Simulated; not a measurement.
Geometry relaxation of CdHg$_{2}$Te$_{4}$ (part 1 of 2)

CdHg$_{2}$Te$_{4}$ (P-4m2, 7 atoms in the cell), computed with DFT PBEsol, scalar-relativistic, plane waves, PAW, PAW set soft_1, no spin polarisation.

The structure derives from a Materials Project entry.

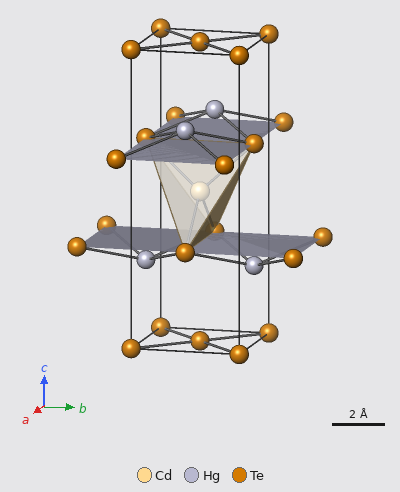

**Figure 1.** The starting structure (polyhedral view of the cell of the calculation, seen slightly off an axis; polyhedra are completed across the faces of the cell). An atom can appear more than once, as a periodic image.

Input
```yaml
crystal:
  lattice:
    - [4.3278635, 0.0, 0.0]
    - [0.0, 4.3278635, 0.0]
    - [0.0, 0.0, 11.770303]
  atoms:
    - { symbol: Cd, position: [0.5, 0.5, 0.5] }
    - { symbol: Hg, position: [0.5, 0.0, 0.261706] }
    - { symbol: Hg, position: [0.0, 0.5, 0.738294] }
    - { symbol: Te, position: [0.5, 0.0, 0.669289] }
    - { symbol: Te, position: [0.0, 0.5, 0.330711] }
    - { symbol: Te, position: [0.5, 0.5, 0.0] }
    - { symbol: Te, position: [0.0, 0.0, 0.0] }
basis:
  ecutwfc: 420
kpoints:
  mp_grid: { grid: [8, 8, 4] }
hamiltonian:
  xc: pbesol
  pseudopotentials: { kind: paw, paw: { folder: soft_1 } }
scf:
  occupations: { method: gaussian, width: 0.1 }
output:
  forces: true
  stress: true
  eigenvalues: true
  write_density: true
  write_potential: true
  elf: true
  volumetric_format: npy
relax:
  adjacent_minimum: "off"
  f_tol: 0.005
  max_steps: 80
  cell: { stress_tol: 0.05 }
```

Command:
```bash
dft run input.yaml --threads 2 --pin off --max-ram 4096MiB --backend cpu --events-out ev --progress --plain --runs-dir out
```

What the program printed
```
Warning: [file] the record states the generating functional pbe (its physics header spells it `PBE`), which answers neither for hamiltonian.xc's functional nor for the pbesol family's — results may be inconsistent (PPs are generated against a specific XC)
Warning: [file] the record states the generating functional pbe (its physics header spells it `PBE`), which answers neither for hamiltonian.xc's functional nor for the pbesol family's — results may be inconsistent (PPs are generated against a specific XC)
Warning: [file] the record states the generating functional pbe (its physics header spells it `PBE`), which answers neither for hamiltonian.xc's functional nor for the pbesol family's — results may be inconsistent (PPs are generated against a specific XC)
Engine: dft, aarch64-unknown-linux-gnu
Pseudopotentials: kind: paw
Pseudopotential: Cd, paw, valence charge 20, recommended cutoff 420 eV (normal), [file]
Pseudopotential: Hg, paw, valence charge 20, recommended cutoff 420 eV (normal), [file]
Pseudopotential: Te, paw, valence charge 16, recommended cutoff 420 eV (normal), [file]
Functional definition: PBEsol
  exchange = pbesol_x
  correlation = pbesol_c
Crystal: 7 atoms, lattice volume = 220.463 Å³
Basis set: ecut = 420 eV, 4319 PW (Γ), exchange–correlation on 60×60×160 points (8 copies of the dense FFT grid, shifted against one another)
Bands: 75, of which v1, the nominal top of the filled ones, is band 62 counted from 1 (61 counted from 0)
Symmetry: 8 space group operations
Space group: P-4m2 (ITA 115), of the structure as read, at distance tolerance 6.0e-5 Å
k-points: 45 of 256 (time reversal used)
Non-local potential: Cd, projectors of the file, l = 0: 3, l = 1: 2, l = 2: 2, l = 3: 1
Non-local potential: Hg, projectors of the file, l = 0: 3, l = 1: 2, l = 2: 2, l = 3: 1
Non-local potential: Te, projectors of the file, l = 0: 2, l = 1: 2, l = 2: 2, l = 3: 1
PAW form: soft (Blöchl's): semilocal exchange-correlation on the pseudo side does not see the compensation charge
PAW frozen core: Cd, regenerated for the run's functional, and the local potential with it (the file was generated under x = pbe(κ = 0.804, μ = 0.2195149727645171), c = pbe(β = 0.06672455060314922))
PAW frozen core: Hg, regenerated for the run's functional, and the local potential with it (the file was generated under x = pbe(κ = 0.804, μ = 0.2195149727645171), c = pbe(β = 0.06672455060314922))
PAW frozen core: Te, regenerated for the run's functional, and the local potential with it (the file was generated under x = pbe(κ = 0.804, μ = 0.2195149727645171), c = pbe(β = 0.06672455060314922))
PAW one-centre angular grid: Cd, 590 points (default); XC on 64 Gauss nodes
PAW one-centre angular grid: Hg, 590 points (default); XC on 64 Gauss nodes
PAW one-centre angular grid: Te, 590 points (default); XC on 64 Gauss nodes
Initial density: superposition of atomic densities (chi_scale 0.1, normalization cell, long waves kept (reshape's long-wave potential 0.89 eV rms))
Initial wavefunctions: pseudopotential atomic-orbital guess
Functional: x = pbesol(κ = 0.804, μ = 0.12345679012345678), c = pbesol(β = 0.046)
SCF iter   1: F=—  HF=-63133.493143 eV  |F-HF|=—  |Δ(HF+E_count)|=         —  Δρ=3.35e-2  dr2=3.37e1  ethr=3.10e-3  ⟨swp⟩=7.8  Hψ=14316  notcnv=0  defer=32
preconditioner: auto → LDOS  [metal: Δε(μ)=0.014 eV  Ē_g=9.987 eV  σ=0.100 eV  W_gap=0.08  n_scr=56 (ndim 8)  ℏωp=19.4 eV  f_vac=0.035  D(μ)=3.45/eV (n_scr^D=18)  β→1.0]
SCF iter   2: F=—  HF=-63131.226915 eV  |F-HF|=—  |Δ(HF+E_count)|=    2.27e0  Δρ=2.97e-2  dr2=4.40e0  ethr=3.10e-3  ⟨swp⟩=3.5  Hψ=7224  notcnv=0  defer=293
SCF iter   3: F=—  HF=-63130.372774 eV  |F-HF|=—  |Δ(HF+E_count)|=   8.54e-1  Δρ=8.02e-3  dr2=5.84e-1  ethr=3.10e-3  ⟨swp⟩=3.2  Hψ=5653  notcnv=0  defer=272
SCF iter   4: F=—  HF=-63130.260541 eV  |F-HF|=—  |Δ(HF+E_count)|=   1.12e-1  Δρ=2.01e-3  dr2=1.16e-2  ethr=4.71e-4  ⟨swp⟩=2.6  Hψ=5473  notcnv=0  defer=272
SCF iter   5: F=—  HF=-63130.258395 eV  |F-HF|=—  |Δ(HF+E_count)|=   2.15e-3  Δρ=9.05e-4  dr2=4.54e-3  ethr=9.32e-6  ⟨swp⟩=2.0  Hψ=5802  notcnv=0  defer=272
SCF iter   6: F=—  HF=-63130.257769 eV  |F-HF|=—  |Δ(HF+E_count)|=   6.27e-4  Δρ=2.94e-4  dr2=9.62e-4  ethr=3.66e-6  ⟨swp⟩=2.0  Hψ=5571  notcnv=0  defer=272
SCF iter   7: F=—  HF=-63130.257668 eV  |F-HF|=—  |Δ(HF+E_count)|=   1.00e-4  Δρ=6.38e-5  dr2=8.74e-6  ethr=7.76e-7  ⟨swp⟩=2.0  Hψ=4250  notcnv=0  defer=269
SCF iter   8: F=—  HF=-63130.257646 eV  |F-HF|=—  |Δ(HF+E_count)|=   2.21e-5  Δρ=1.88e-5  dr2=1.72e-6  ethr=7.05e-9  ⟨swp⟩=2.0  Hψ=5795  notcnv=0  defer=269
SCF iter   9: F=—  HF=-63130.257646 eV  |F-HF|=—  |Δ(HF+E_count)|=   6.82e-8  Δρ=5.55e-6  dr2=1.87e-7  ethr=1.38e-9  ⟨swp⟩=2.0  Hψ=4407  notcnv=0  defer=269
SCF iter  10: F=-63130.257646 eV  HF=-63130.257646 eV  |F-HF|=9.42e-9  |Δ(HF+E_count)|=   1.89e-8  Δρ=1.42e-6  dr2=1.35e-8  ethr=8.06e-11  ⟨swp⟩=19.0  Hψ=27176  notcnv=0
SCF 1 converged in 10 iterations: F = -63130.257646 eV  dr2 = 1.35e-8
  greatest PAW one-centre occupation: 1.000 electrons in one spin orbital (limit 2), on the Cd atom at site 0 (counted from 0), in its partial waves of l = 0
relax step   1: F+E_penalty+E_count = -63130.25764600 eV  Δ(F+E_penalty+E_count) = +0.000e0 eV  max|allowed force component| = 1.025e-1 eV/Å  Δτ_max = 0.0000 Å  P = -2.900 GPa  Ω = 220.463 Å³  (10 SCF iters, dr2 threshold 1.00e-7 eV, accepted)
Crystal: 7 atoms, lattice volume = 200.339 Å³
Basis set: ecut = 420 eV, 3881 PW (Γ), exchange–correlation on 60×60×160 points (8 copies of the dense FFT grid, shifted against one another)
Initial density: handed on by an earlier stage of this run
Initial wavefunctions: those handed on with the density
iter 1 solved again at ethr=2.18e-4 eV; its pass at ethr=3.10e-3 eV (dr2=2.70e-1 eV) is discarded
SCF iter   1: F=—  HF=-63130.452437 eV  |F-HF|=—  |Δ(HF+E_count)|=         —  Δρ=3.30e-3  dr2=2.73e-1  ethr=2.18e-4  ⟨swp⟩=2.3  Hψ=15324  notcnv=0
preconditioner: auto → LDOS  [metal: Δε(μ)=0.034 eV  Ē_g=10.229 eV  σ=0.100 eV  W_gap=0.19  n_scr=56 (ndim 8)  ℏωp=20.3 eV  f_vac=0.026  D(μ)=2.54/eV (n_scr^D=8)  β→1.0]
SCF iter   2: F=—  HF=-63130.443241 eV  |F-HF|=—  |Δ(HF+E_count)|=   9.20e-3  Δρ=3.34e-3  dr2=1.79e-1  ethr=2.18e-4  ⟨swp⟩=3.4  Hψ=5070  notcnv=0
SCF iter   3: F=—  HF=-63130.422341 eV  |F-HF|=—  |Δ(HF+E_count)|=   2.09e-2  Δρ=5.17e-4  dr2=6.06e-4  ethr=1.44e-4  ⟨swp⟩=1.3  Hψ=3927  notcnv=0  defer=78
SCF iter   4: F=—  HF=-63130.422572 eV  |F-HF|=—  |Δ(HF+E_count)|=   2.31e-4  Δρ=2.69e-4  dr2=2.00e-4  ethr=4.89e-7  ⟨swp⟩=2.5  Hψ=6208  notcnv=0  defer=78
SCF iter   5: F=—  HF=-63130.422521 eV  |F-HF|=—  |Δ(HF+E_count)|=   5.09e-5  Δρ=6.65e-5  dr2=2.42e-5  ethr=1.61e-7  ⟨swp⟩=2.0  Hψ=5602  notcnv=0  defer=78
SCF iter   6: F=—  HF=-63130.422518 eV  |F-HF|=—  |Δ(HF+E_count)|=   2.29e-6  Δρ=2.63e-5  dr2=4.60e-6  ethr=1.96e-8  ⟨swp⟩=2.0  Hψ=4029  notcnv=0  defer=78
SCF iter   7: F=-63130.422518 eV  HF=-63130.422518 eV  |F-HF|=1.12e-8  |Δ(HF+E_count)|=   9.44e-7  Δρ=3.10e-6  dr2=2.80e-8  ethr=5.65e-10  ⟨swp⟩=15.5  Hψ=29134  notcnv=0
SCF 2 converged in 7 iterations: F = -63130.422518 eV  dr2 = 2.80e-8
relax step   2: F+E_penalty+E_count = -63130.42251750 eV  Δ(F+E_penalty+E_count) = -1.649e-1 eV  max|allowed force component| = 1.033e-1 eV/Å  Δτ_max = 0.0453 Å  P = +0.928 GPa  Ω = 200.339 Å³  energy of the carried Pulay correction = +4.092e-3 eV  (7 SCF iters, dr2 threshold 7.00e-7 eV, accepted)
Crystal: 7 atoms, lattice volume = 201.457 Å³
Basis set: ecut = 420 eV, 3925 PW (Γ), exchange–correlation on 60×60×160 points (8 copies of the dense FFT grid, shifted against one another)
iter 1 solved again at ethr=1.18e-5 eV; its pass at ethr=3.10e-3 eV (dr2=1.47e-2 eV) is discarded
SCF iter   1: F=—  HF=-63130.458757 eV  |F-HF|=—  |Δ(HF+E_count)|=         —  Δρ=1.19e-3  dr2=1.48e-2  ethr=1.18e-5  ⟨swp⟩=2.7  Hψ=16756  notcnv=0
preconditioner: auto → LDOS  [metal: Δε(μ)=0.065 eV  Ē_g=10.186 eV  σ=0.100 eV  W_gap=0.33  n_scr=56 (ndim 8)  ℏωp=20.3 eV  f_vac=0.028  D(μ)=2.36/eV (n_scr^D=4)  β→1.0]
SCF iter   2: F=—  HF=-63130.457519 eV  |F-HF|=—  |Δ(HF+E_count)|=   1.24e-3  Δρ=5.96e-4  dr2=2.70e-3  ethr=1.18e-5  ⟨swp⟩=2.0  Hψ=4295  notcnv=0
SCF iter   3: F=—  HF=-63130.457163 eV  |F-HF|=—  |Δ(HF+E_count)|=   3.56e-4  Δρ=2.54e-4  dr2=4.41e-4  ethr=2.18e-6  ⟨swp⟩=2.0  Hψ=4291  notcnv=0
SCF iter   4: F=—  HF=-63130.457062 eV  |F-HF|=—  |Δ(HF+E_count)|=   1.00e-4  Δρ=4.49e-5  dr2=5.74e-6  ethr=3.55e-7  ⟨swp⟩=2.0  Hψ=4283  notcnv=0
SCF iter   5: F=-63130.457061 eV  HF=-63130.457061 eV  |F-HF|=1.57e-7  |Δ(HF+E_count)|=   1.55e-6  Δρ=1.45e-5  dr2=5.26e-7  ethr=5.65e-10  ⟨swp⟩=14.9  Hψ=28501  notcnv=0
SCF 3 converged in 5 iterations: F = -63130.457061 eV  dr2 = 5.26e-7
  Residual-converged pass: ⟨swp⟩=1.0  Hψ=3556  notcnv=0  max |occ|·‖R‖ = 7.0e-9 eV (tolerance 1.0e-8 eV)  dr2=5.26e-7  dr2_onsite=2.74e-8  max |Δocc| = 5.5e-11
relax step   3: F+E_penalty+E_count = -63130.45706060 eV  Δ(F+E_penalty+E_count) = -3.454e-2 eV  max|allowed force component| = 3.086e-2 eV/Å  Δτ_max = 0.0409 Å  P = -0.032 GPa  Ω = 201.457 Å³  energy of the carried Pulay correction = +3.847e-3 eV  (5 SCF iters, dr2 threshold 7.00e-7 eV, accepted)
Crystal: 7 atoms, lattice volume = 201.176 Å³
Basis set: ecut = 420 eV, 3933 PW (Γ), exchange–correlation on 60×60×160 points (8 copies of the dense FFT grid, shifted against one another)
iter 1 solved again at ethr=7.77e-7 eV; its pass at ethr=3.10e-3 eV (dr2=9.64e-4 eV) is discarded
SCF iter   1: F=—  HF=-63130.458396 eV  |F-HF|=—  |Δ(HF+E_count)|=         —  Δρ=4.18e-4  dr2=8.19e-4  ethr=7.77e-7  ⟨swp⟩=2.9  Hψ=14443  notcnv=0
preconditioner: auto → LDOS  [metal: Δε(μ)=0.040 eV  Ē_g=10.197 eV  σ=0.100 eV  W_gap=0.22  n_scr=56 (ndim 8)  ℏωp=20.3 eV  f_vac=0.027  D(μ)=2.66/eV (n_scr^D=8)  β→1.0]
SCF iter   2: F=—  HF=-63130.458382 eV  |F-HF|=—  |Δ(HF+E_count)|=   1.34e-5  Δρ=3.11e-4  dr2=5.55e-4  ethr=6.61e-7  ⟨swp⟩=2.0  Hψ=5807  notcnv=0
SCF iter   3: F=—  HF=-63130.458278 eV  |F-HF|=—  |Δ(HF+E_count)|=   1.04e-4  Δρ=7.00e-5  dr2=4.34e-5  ethr=4.48e-7  ⟨swp⟩=2.0  Hψ=4356  notcnv=0
SCF iter   4: F=—  HF=-63130.458285 eV  |F-HF|=—  |Δ(HF+E_count)|=   7.15e-6  Δρ=1.55e-5  dr2=6.92e-7  ethr=3.50e-8  ⟨swp⟩=2.0  Hψ=4358  notcnv=0
SCF iter   5: F=-63130.458285 eV  HF=-63130.458285 eV  |F-HF|=3.21e-8  |Δ(HF+E_count)|=   1.70e-7  Δρ=5.43e-6  dr2=5.44e-8  ethr=6.36e-11  ⟨swp⟩=13.7  Hψ=25816  notcnv=0
SCF 4 converged in 5 iterations: F = -63130.458285 eV  dr2 = 5.44e-8
relax step   4: F+E_penalty+E_count = -63130.45828521 eV  Δ(F+E_penalty+E_count) = -1.225e-3 eV  max|allowed force component| = 1.221e-2 eV/Å  Δτ_max = 0.0171 Å  P = -0.001 GPa  Ω = 201.176 Å³  energy of the carried Pulay correction = +3.908e-3 eV  (5 SCF iters, dr2 threshold 7.89e-8 eV, accepted)
Crystal: 7 atoms, lattice volume = 201.216 Å³
iter 1 solved again at ethr=1.32e-7 eV; its pass at ethr=3.10e-3 eV (dr2=1.64e-4 eV) is discarded
SCF iter   1: F=—  HF=-63130.458414 eV  |F-HF|=—  |Δ(HF+E_count)|=         —  Δρ=1.19e-4  dr2=1.54e-4  ethr=1.32e-7  ⟨swp⟩=2.4  Hψ=11774  notcnv=0
preconditioner: auto → LDOS  [metal: Δε(μ)=0.040 eV  Ē_g=10.201 eV  σ=0.100 eV  W_gap=0.22  n_scr=56 (ndim 8)  ℏωp=20.3 eV  f_vac=0.027  D(μ)=2.71/eV (n_scr^D=8)  β→1.0]
SCF iter   2: F=—  HF=-63130.458416 eV  |F-HF|=—  |Δ(HF+E_count)|=   1.72e-6  Δρ=8.90e-5  dr2=7.09e-5  ethr=1.24e-7  ⟨swp⟩=2.0  Hψ=4299  notcnv=0
SCF iter   3: F=—  HF=-63130.458449 eV  |F-HF|=—  |Δ(HF+E_count)|=   3.30e-5  Δρ=2.30e-5  dr2=5.02e-6  ethr=5.72e-8  ⟨swp⟩=2.0  Hψ=4870  notcnv=0
SCF iter   4: F=—  HF=-63130.458388 eV  |F-HF|=—  |Δ(HF+E_count)|=   6.04e-5  Δρ=4.30e-6  dr2=7.92e-8  ethr=4.05e-9  ⟨swp⟩=2.0  Hψ=4267  notcnv=0
SCF iter   5: F=-63130.458388 eV  HF=-63130.458388 eV  |F-HF|=3.06e-10  |Δ(HF+E_count)|=   1.15e-8  Δρ=1.12e-6  dr2=1.76e-9  ethr=7.51e-12  ⟨swp⟩=12.2  Hψ=22512  notcnv=0
SCF 5 converged in 5 iterations: F = -63130.458388 eV  dr2 = 1.76e-9
relax step   5: F+E_penalty+E_count = -63130.45838819 eV  Δ(F+E_penalty+E_count) = -1.030e-4 eV  max|allowed force component| = 7.477e-3 eV/Å  Δτ_max = 0.0054 Å  P = -0.001 GPa  Ω = 201.216 Å³  energy of the carried Pulay correction = +3.899e-3 eV  (5 SCF iters, dr2 threshold 9.31e-9 eV, accepted)
Crystal: 7 atoms, lattice volume = 201.250 Å³
iter 1 solved again at ethr=2.93e-7 eV; its pass at ethr=3.10e-3 eV (dr2=3.64e-4 eV) is discarded
SCF iter   1: F=—  HF=-63130.458522 eV  |F-HF|=—  |Δ(HF+E_count)|=         —  Δρ=1.80e-4  dr2=3.39e-4  ethr=2.93e-7  ⟨swp⟩=2.4  Hψ=12475  notcnv=0
preconditioner: auto → LDOS  [metal: Δε(μ)=0.041 eV  Ē_g=10.202 eV  σ=0.100 eV  W_gap=0.23  n_scr=56 (ndim 8)  ℏωp=20.3 eV  f_vac=0.026  D(μ)=2.73/eV (n_scr^D=8)  β→1.0]
SCF iter   2: F=—  HF=-63130.458507 eV  |F-HF|=—  |Δ(HF+E_count)|=   1.46e-5  Δρ=1.27e-4  dr2=1.22e-4  ethr=2.74e-7  ⟨swp⟩=2.0  Hψ=4283  notcnv=0
SCF iter   3: F=—  HF=-63130.458483 eV  |F-HF|=—  |Δ(HF+E_count)|=   2.45e-5  Δρ=3.02e-5  dr2=7.57e-6  ethr=9.81e-8  ⟨swp⟩=2.0  Hψ=4891  notcnv=0
SCF iter   4: F=—  HF=-63130.458462 eV  |F-HF|=—  |Δ(HF+E_count)|=   2.11e-5  Δρ=6.00e-6  dr2=1.04e-7  ethr=6.10e-9  ⟨swp⟩=2.0  Hψ=4408  notcnv=0
SCF iter   5: F=—  HF=-63130.458462 eV  |F-HF|=—  |Δ(HF+E_count)|=   2.30e-8  Δρ=1.61e-6  dr2=3.98e-9  ethr=8.37e-11  ⟨swp⟩=2.0  Hψ=5084  notcnv=0
SCF iter   6: F=-63130.458462 eV  HF=-63130.458462 eV  |F-HF|=1.53e-10  |Δ(HF+E_count)|=   2.01e-9  Δρ=4.60e-7  dr2=5.35e-10  ethr=2.82e-12  ⟨swp⟩=11.4  Hψ=20821  notcnv=0
SCF 6 converged in 6 iterations: F = -63130.458462 eV  dr2 = 5.35e-10
relax step   6: F+E_penalty+E_count = -63130.45846177 eV  Δ(F+E_penalty+E_count) = -7.359e-5 eV  max|allowed force component| = 8.146e-4 eV/Å  Δτ_max = 0.0078 Å  P = +0.000 GPa  Ω = 201.250 Å³  energy of the carried Pulay correction = +3.892e-3 eV  (6 SCF iters, dr2 threshold 3.49e-9 eV, accepted)
Basis set: ecut = 420 eV, 3933 PW (Γ), exchange–correlation on 60×60×150 points (8 copies of the dense FFT grid, shifted against one another)
Initial wavefunctions: pseudopotential atomic-orbital guess (no wavefunctions were taken with the density)
iter 1 solved again at ethr=5.55e-7 eV; its pass at ethr=3.10e-3 eV (dr2=6.88e-4 eV) is discarded
SCF iter   1: F=—  HF=-63130.454901 eV  |F-HF|=—  |Δ(HF+E_count)|=         —  Δρ=1.35e-4  dr2=6.37e-6  ethr=5.55e-7  ⟨swp⟩=3.4  Hψ=21948  notcnv=0
preconditioner: auto → LDOS  [metal: Δε(μ)=0.040 eV  Ē_g=10.204 eV  σ=0.100 eV  W_gap=0.22  n_scr=56 (ndim 8)  ℏωp=20.3 eV  f_vac=0.026  D(μ)=2.77/eV (n_scr^D=8)  β→1.0]
SCF iter   2: F=—  HF=-63130.454778 eV  |F-HF|=—  |Δ(HF+E_count)|=   1.23e-4  Δρ=4.57e-5  dr2=2.89e-6  ethr=5.14e-9  ⟨swp⟩=2.0  Hψ=6184  notcnv=0
SCF iter   3: F=—  HF=-63130.454777 eV  |F-HF|=—  |Δ(HF+E_count)|=   1.20e-6  Δρ=1.94e-5  dr2=5.98e-7  ethr=2.33e-9  ⟨swp⟩=2.1  Hψ=6168  notcnv=0
SCF iter   4: F=—  HF=-63130.454776 eV  |F-HF|=—  |Δ(HF+E_count)|=   2.10e-7  Δρ=3.63e-6  dr2=2.64e-8  ethr=4.82e-10  ⟨swp⟩=2.0  Hψ=5928  notcnv=0
SCF iter   5: F=—  HF=-63130.454776 eV  |F-HF|=—  |Δ(HF+E_count)|=   8.01e-9  Δρ=8.42e-7  dr2=9.80e-10  ethr=2.13e-11  ⟨swp⟩=2.0  Hψ=5925  notcnv=0
SCF iter   6: F=—  HF=-63130.454776 eV  |F-HF|=—  |Δ(HF+E_count)|=  1.24e-10  Δρ=2.12e-7  dr2=1.37e-10  ethr=1.00e-12  ⟨swp⟩=2.0  Hψ=6102  notcnv=0
SCF iter   7: F=-63130.454776 eV  HF=-63130.454776 eV  |F-HF|=7.28e-12  |Δ(HF+E_count)|=  2.18e-11  Δρ=5.16e-8  dr2=8.54e-12  ethr=1.00e-12  ⟨swp⟩=9.1  Hψ=16957  notcnv=0
SCF 7 converged in 7 iterations: F = -63130.454776 eV  dr2 = 8.54e-12
relax step   7: F+E_penalty+E_count = -63130.45477633 eV  Δ(F+E_penalty+E_count) = +3.685e-3 eV  max|allowed force component| = 7.428e-4 eV/Å  Δτ_max = 0.0000 Å  P = -0.006 GPa  Ω = 201.250 Å³  stress off target by 9.15e-3 GPa  SCF on the basis re-selected at this cell (its energy is not comparable with the rows above)  (7 SCF iters)
```

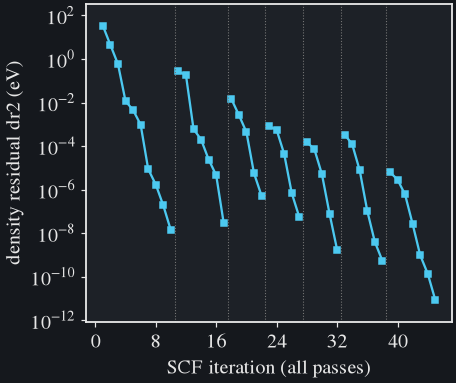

**Figure 2.** Convergence of the self-consistent field: density residual dr2 against the SCF iteration. The dotted lines part the SCF passes of the relaxation: geometry steps, rejected trials and re-solves on a re-selected basis. The 7 passes take 5 to 10 iterations each, 45 in all.

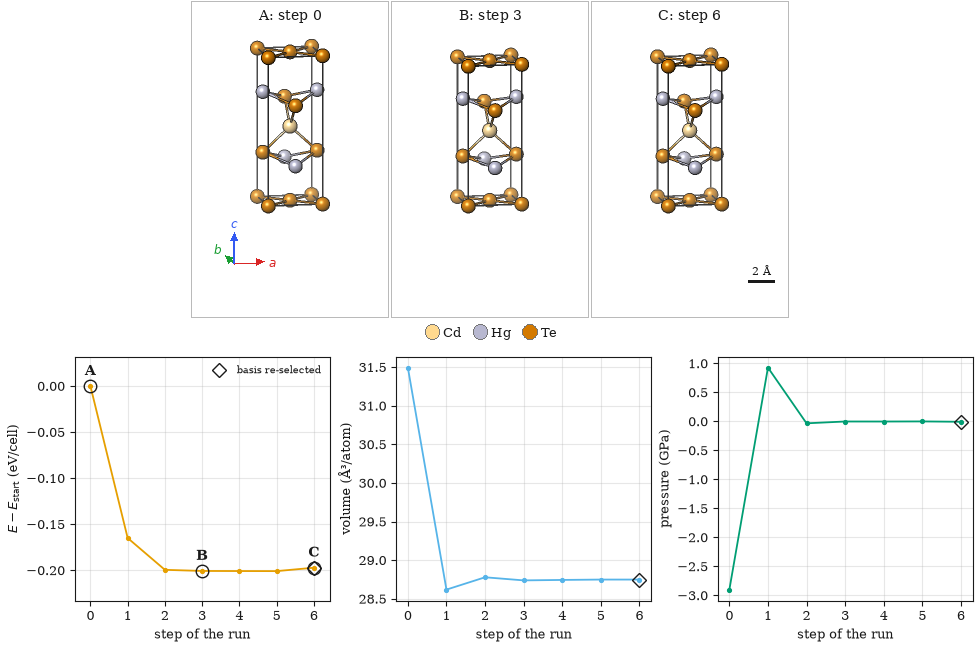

**Figure 3.** Frames of the relaxation (ball-and-stick view of the cell of the calculation, seen slightly off an axis) above the curves, on which the letters mark them (the first geometry is step 0 here and step 1 in the log).

Time and hardware: the PBEsol cell relaxation behind this (7 atoms in its input) took 8.3 min on 2 threads of Arm Neoverse N1, with a peak memory of 0.86 GiB. The host was shared with other jobs. The program was a development build.
